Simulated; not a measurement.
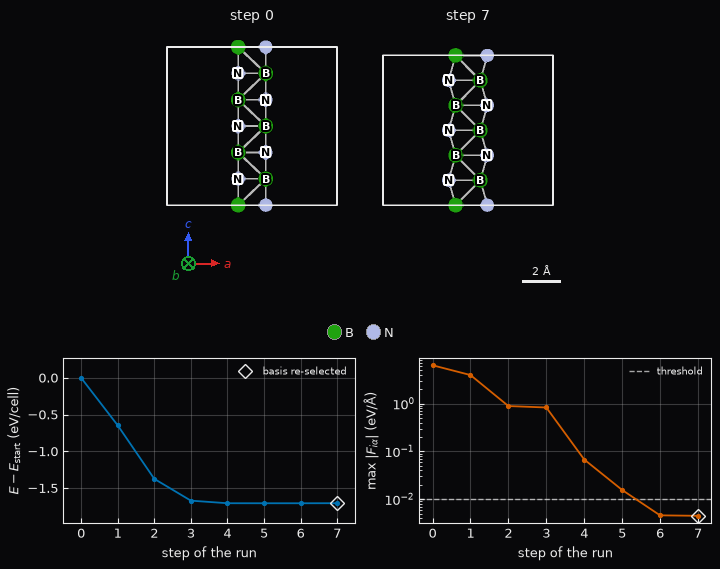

First and last geometry of a relaxation of a wire of composition BN, with the history of the run. A ball-and-stick model of the 3 repeat of the cell, with the vacuum cut short, seen along the b axis.

Case: ladder chain of atoms.

Theory: DFT r2SCAN, scalar-relativistic, plane waves, PAW.

Input file:
```yaml
crystal:
  lattice:
    - [10.5, 0.0, 0.0]
    - [0.0, 9.3, 0.0]
    - [0.0, 0.0, 2.8134262098]
  atoms:
    - { symbol: B, position: [0.4296643448, 0.5, 0.0], spin: 0.5 }
    - { symbol: "N", position: [0.4296643448, 0.5, 0.5], spin: 0.5 }
    - { symbol: "N", position: [0.5703356552, 0.5, 0.0], spin: 0.5 }
    - { symbol: B, position: [0.5703356552, 0.5, 0.5], spin: 0.5 }
basis:
  ecutwfc: 500
kpoints:
  mp_grid: { grid: [1, 1, 23] }
hamiltonian:
  xc: r2scan
scf:
  occupations: { method: gaussian, width: 0.05 }
output:
  forces: true
  stress: true
  eigenvalues: true
  populations: true
  write_density: true
  write_potential: true
  elf: true
  volumetric_format: npy
magnetization:
  spin_polarized: true
relax:
  adjacent_minimum: "off"
  f_tol: 0.01
  max_steps: 45
  cell: { fix: [a, b, alpha, beta, gamma], stress_tol: 0.03 }
```

Run as
```bash
dft run input.yaml --threads 2 --pin off --max-ram 5120MiB --backend cpu --events-out ev --progress --plain --runs-dir out
```

> What do the curves and the structures tell?

It converged. The largest moves relative to the structure's centre, 0.29 Å, are those of N2 and N3. By element the largest moves are N 0.29 Å, B 0.08 Å. Along the periodic axis the drawn cell goes c 8.440 → 7.992 Å (−5.3 %). Among the contacts that change: B1–N3 1.477 → 1.694 Å, B1–B4 2.040 → 1.878 Å, B1–N2 1.407 → 1.383 Å. Bond angles that change, for instance: N3–B4–N3 180.0° → 148.9°, B4–N3–B4 180.0° → 148.9°, B1–B4–N3 133.6° → 150.7°. Over 6 accepted moves (7 points after the start) the energy falls by 1.705 eV per cell of the calculation. Largest force component: 6.3 eV/Å at the start, 0.0045 eV/Å at the end. At 1 point the geometry stayed and the basis and grid were re-selected for the new cell (energy shift of 0.7 meV per cell of the calculation at most each time). The program noted that the starting moments weren't kept.

The r2SCAN cell relaxation behind this (4 atoms in its input) needed 6.9 min of wall time on 2 threads of Intel Xeon at 2.5 GHz (Skylake/Cascade Lake), with a peak memory of 1.2 GiB. The host was shared with other jobs. The program was a development build.
